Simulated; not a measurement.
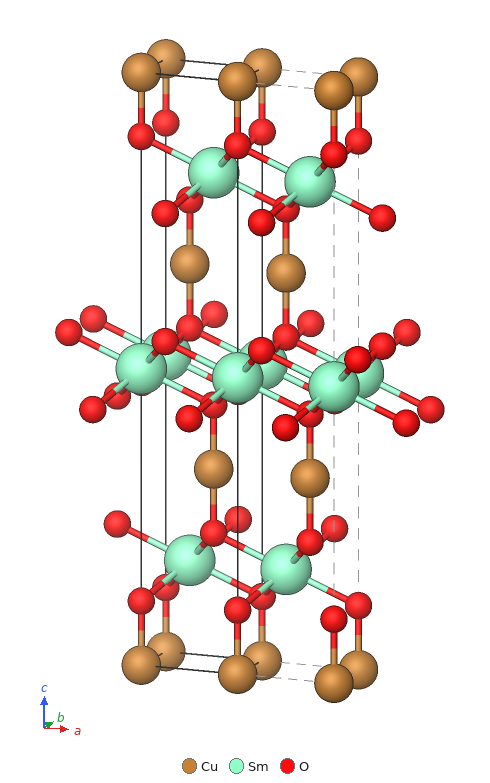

This ball-and-stick model is shown slightly off an axis. The conventional unit cell (solid box) is repeated to 2×1×1 cells. Some neighbours outside the box are added. Cell: a = 3.645 Å, b = 3.645 Å, c = 17.010 Å, α = 90.00°, β = 90.00°, γ = 120.00°.

Its composition is SmCuO$_{2}$. Space group R-3m (No. 166), lattice rhombohedral (trigonal R). It belongs to the family called delafossite (3R) type. Atoms per cell: 12 (3 Sm, 3 Cu, 6 O). Cu bonds to two O in a linear arrangement at about 1.8 Å. The Sm atoms are each bonded to six O in a distorted octahedral arrangement at about 2.3 Å. Around each O lie three Sm and one Cu in a distorted tetrahedral arrangement (about 2.3 Å to Sm, 1.8 Å to Cu). The bonds build a three-dimensional framework.

Shown is a structure as deposited in the Crystallography Open Database, scaled to 98.8 % of the listed volume, as it stood before any relaxation. It was run through an electronic-structure code as a DFT input.

Cost: the run behind this (4 atoms in its input) needed 4.1 min of wall time on one thread (processor not recorded). The program was a development build.
